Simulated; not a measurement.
ZnSe

```xyz
8
Lattice="5.6332 0.0000 0.0000 0.0000 0.0000 -5.6332 0.0000 5.6332 0.0000" Properties=species:S:1:pos:R:3 pbc="T T T"
Zn    2.8166    0.0000   -2.8166
Zn    0.0000    2.8166   -2.8166
Zn    0.0000    0.0000    0.0000
Zn    2.8166    2.8166    0.0000
Se    4.2249    1.4083   -4.2249
Se    1.4083    4.2249   -4.2249
Se    1.4083    1.4083   -1.4083
Se    4.2249    4.2249   -1.4083
```

Space group F-43m.

The calculation used DFT PBEsol, scalar-relativistic, plane waves, PAW.

Question: Predict the valence pseudo-density and electron localisation function between the atoms.

Answer: Zn–Se (2.44 Å): the density is about 0.47 e/Å³ at the midpoint; the ELF is about 0.60 at the midpoint.

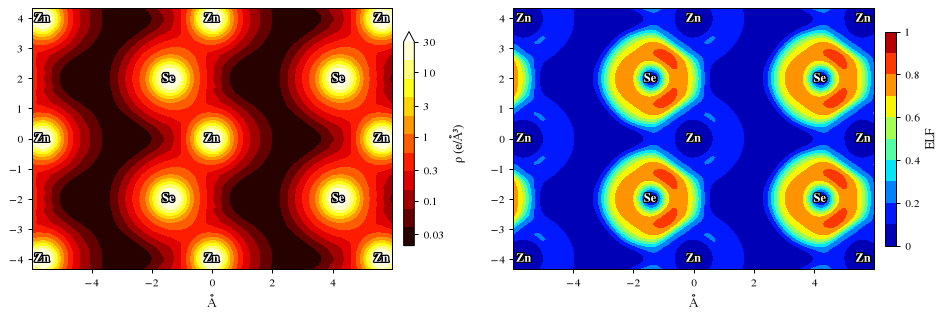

Computed valence pseudo-density and electron localisation function on the (011) plane of the conventional cell, in this order. 

The density is the valence pseudo-density of a PAW calculation; it isn't the true density close to the nuclei.

Time and hardware: a run of the PBEsol cell relaxation behind this (2 atoms in its input) took 12 s on one thread of Arm Neoverse V1, with a peak memory of 0.33 GiB. The host was shared, and the program was a development build.
